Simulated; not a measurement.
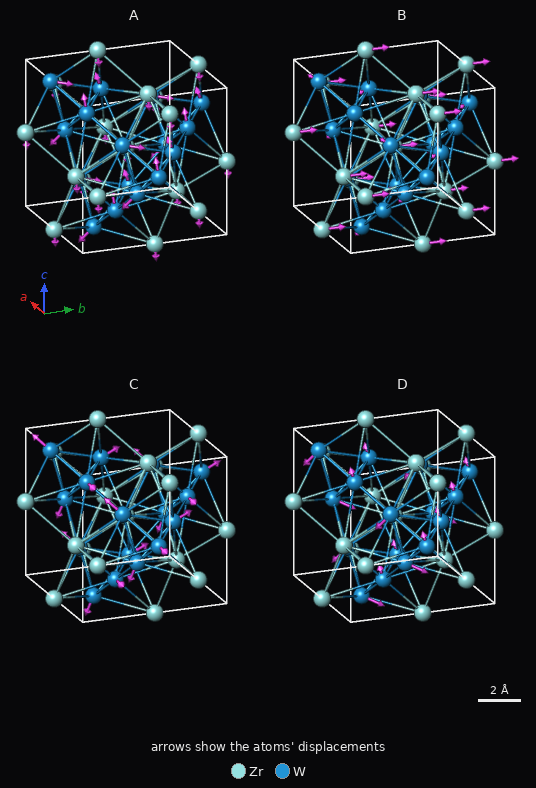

Four optical modes of a crystal of ZrW2 at 0.98 times its rest volume at the zone centre, in no order (one member of each degenerate set). The pink arrows are the displacements of the atoms (eigenvector over the root of the mass), of arbitrary overall length and sign. Style: ball-and-stick. Shown: the conventional cell (4 times the calculation's cell), from a free direction. Lengths and directions refer to the drawn axes.

Method: DFT PBEsol, scalar-relativistic, plane waves, PAW. Set-up: plane-wave cutoff 420 eV; k-point mesh 8 × 8 × 8; occupations fermi dirac; smearing width 0.15 eV; no spin polarisation.

The frequencies depend somewhat on the k-mesh and the smearing.

Question: Order them from the lowest to the highest frequency (imaginary ones first).

Answer: D (134 cm⁻¹), B (170 cm⁻¹), A (214 cm⁻¹), C (277 cm⁻¹). D, T₂u: The Zr atoms stay at rest; atoms of one kind move against one another, with no net shift of their sublattice. B, T₁u: The kinetic energy is shared as Zr 67 %, W 33 %. A, T₁u: The kinetic energy is shared as W 87 %, Zr 13 %. C, A₂u: The Zr atoms stay at rest; atoms of one kind move against one another, with no net shift of their sublattice. The crystal is metallic in this run.

The PBEsol phonon run behind this took 1.8 min (wall time) on 2 threads (processor not recorded). The program was a development build.
